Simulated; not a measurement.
# ZrO₂: what the fields show

```xyz
6
Lattice="3.5939 0.0000 0.0000 0.0000 3.5939 0.0000 0.0000 0.0000 5.2027" Properties=species:S:1:pos:R:3 pbc="T T T"
Zr    0.0000    0.0000    0.0000
Zr    1.7969    1.7969    2.6013
O     0.0000    1.7969    1.5641
O     0.0000    1.7969    4.1654
O     1.7969    0.0000    3.6386
O     1.7969    0.0000    1.0373
```

Space group P4₂/nmc; a cell that goes back to a database of computed crystals (as listed there, or changed since), not necessarily the ambient phase; started from the database structure prototype, which need not be the ambient phase.

Computed with DFT, r2SCAN+rVV10, plane waves, PAW.

Core electrons are frozen (PAW), and the valence fields are smoothed inside the atomic spheres.

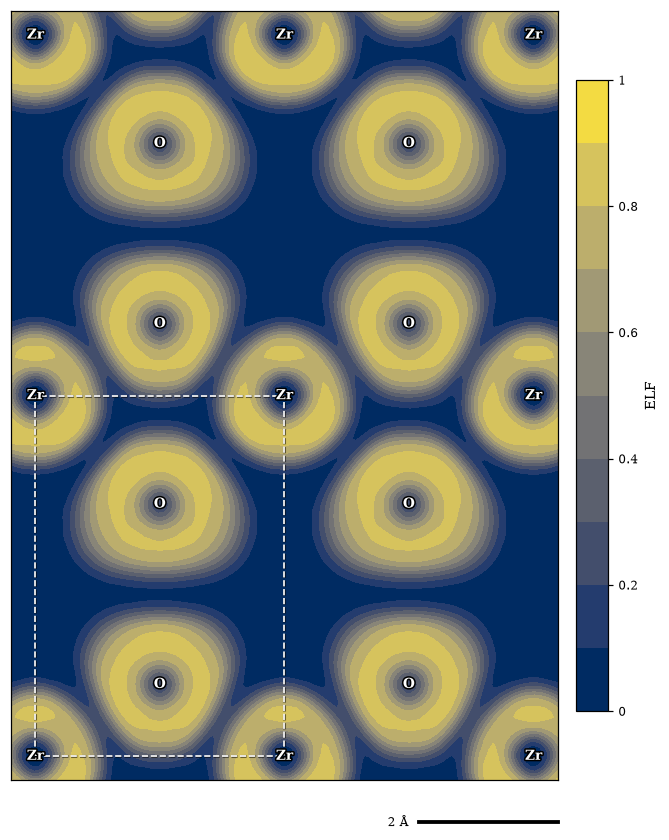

Figure 1. Electron localisation function on the (010) plane of the conventional cell.

Interpret the plot.

Atoms in the plane: Zr and O.
Zr–O (2.07 Å): the ELF peaks at about 0.85 in the valence shell of O, 0.6 Å from its nucleus, and drops to about 0.25 between the two atoms: no shared electron pair shows on this line.
Zr–O (2.38 Å): the ELF is about 0.10 at the midpoint; no localised pair shows between them.
The features right at Zr lie inside the PAW spheres, where the map follows smoothed inner orbitals and isn't to be read closely.

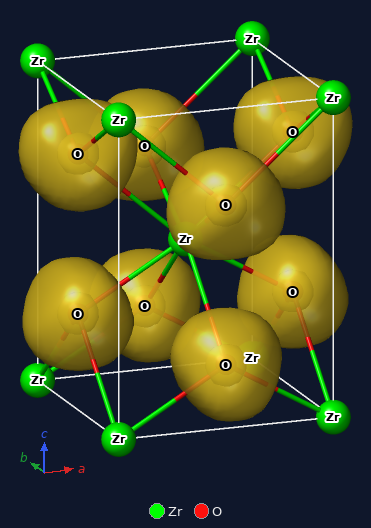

Figure 2. Isosurface of the electron localisation function at 0.65 (yellow), seen slightly off an axis. Core shells and regions of very low density are left out. Sticks mark near contacts.

Where are the electrons localised?

The ELF exceeds this value in four regions wrapped around O (the valence shell of each), counted in one cell of 6 atoms. Any copies at cell faces, edges or corners count once.

Does the calculation make it a metal, or give it a gap?

It is gapped, with a Kohn–Sham gap of 4.6 eV on the k-point mesh, an upper bound to the gap of this method.

Run time: the r2SCAN+rVV10 single point behind this (6 atoms in its input) needed 9.3 s of wall time on 2 threads of Intel Xeon Platinum 8488C (Sapphire Rapids), with a peak memory of 0.66 GiB. Launch command: `dft run input.yaml --threads 2 --pin off --max-ram 2211MiB --backend cpu --events-out ev --progress --plain --runs-dir out`. The host was shared, and the program was a development build.
